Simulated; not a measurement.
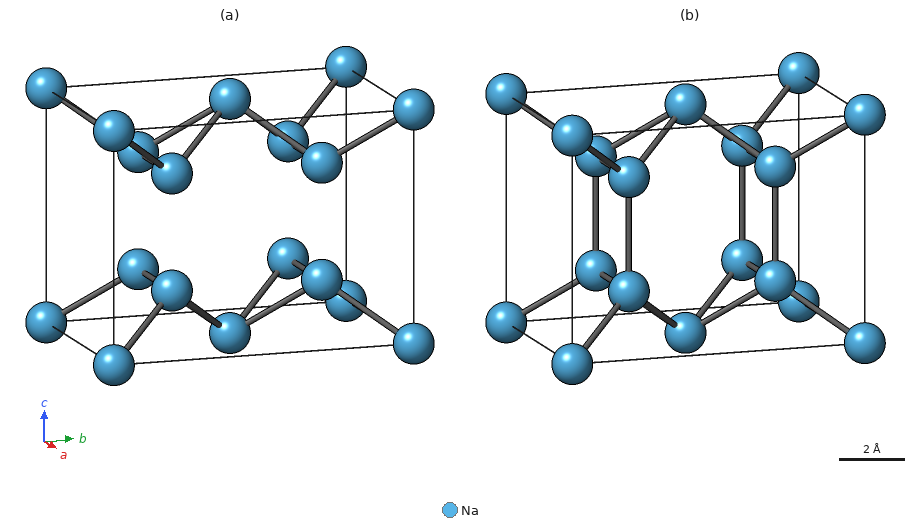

Left: a symmetric starting cell of Na (made from another compound by putting Na in place of K). Right: the same structure after one change, at the same scale. The picture is a ball-and-stick view of the conventional cell (2 times the calculation's cell), seen slightly off an axis. Lengths and directions refer to the drawn axes.

Level of theory: DFT PBE, scalar-relativistic, plane waves, PAW. Settings: plane-wave cutoff 420 eV; k-point mesh 8 × 8 × 6; occupations gaussian; smearing width 0.1 eV; no spin polarisation.

Q: Which change leads from the left to the right?

A: All lengths are scaled by −2.4 % (volume −7.1 %), the atoms keeping their fractional coordinates. No relaxation follows. The starting cell wasn't computed here and needn't be at equilibrium, so the pressure needn't be due to the change alone.

Q: How do the computed properties respond?

A: The pressure is 0.5 GPa (not all of it need come from the change, since the unchanged cell can be under pressure at this level too). The principal stresses (compression positive) are 1.5 GPa along a and −0.1 GPa across it. The largest forces, 0.13 eV/Å, act on 4 Na atoms of the calculation's cell. Near-neighbour distances before and after: Na–Na 3.726 → 3.635 Å, Na–Na 3.498 → 3.413 Å, Na–Na 3.296 → 3.216 Å. The space group stays Cmmm (No. 65).

Timing: the PBE single point behind this (5 atoms in its input) took 30 s of wall time on one thread (processor not recorded). The program was a development build.
